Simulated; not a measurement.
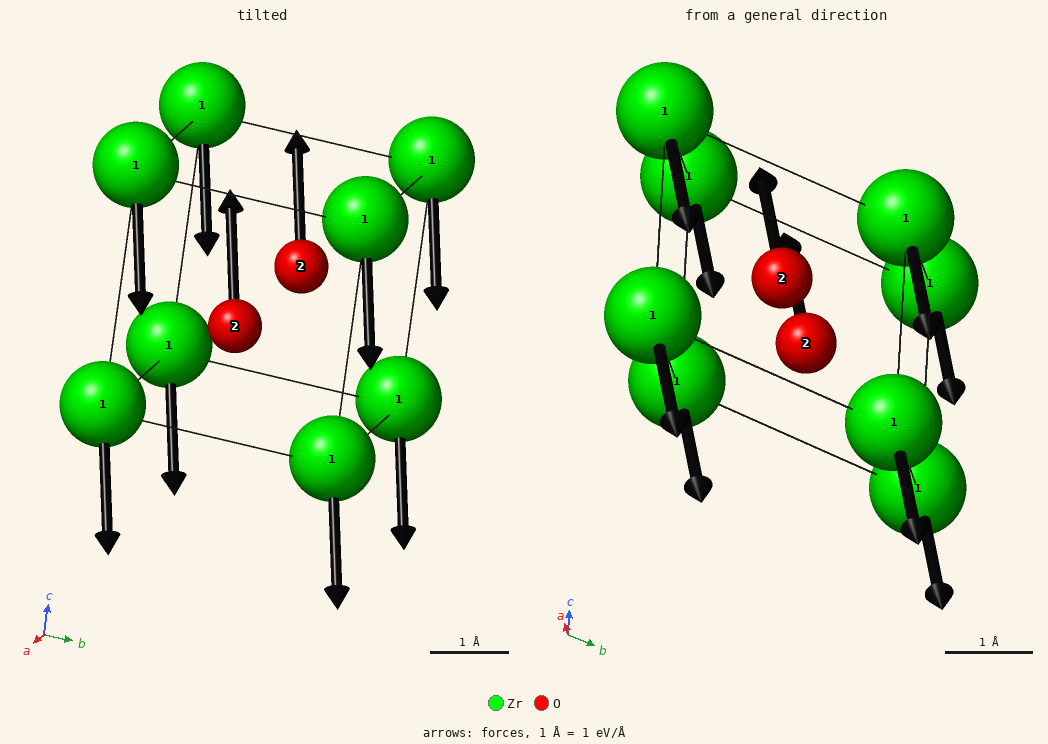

Structure drawing (spheres-only), viewed slightly off an axis and from a general direction. The lines enclose the cell (the run's own, in a reduced setting); boundary atoms appear with their images. The arrows are the computed forces on the atoms.

System: ZrO. Theory: DFT PBE, scalar-relativistic, plane waves, PAW. Numerical settings: 420 eV cutoff, k-points about 0.17 Å⁻¹ apart, Gaussian smearing of 0.1 eV, no spin polarisation.

### Are the atoms in equilibrium?

No. The atoms still feel forces of up to about 1.6 eV/Å, far above a usual threshold of 0.01 to 0.03 eV/Å.

### Which atom carries the strongest force?

Zr1 and O2, about 1.6 eV/Å.

The structure was taken from a structure as deposited in the Crystallography Open Database. The cell was then strained or its atoms displaced on purpose. An electronic-structure calculation with the program was run on it.

Time and hardware: the PBE single point behind this (2 atoms in its input) took 29 s (wall time) on one thread (processor not recorded). The program was a development build.
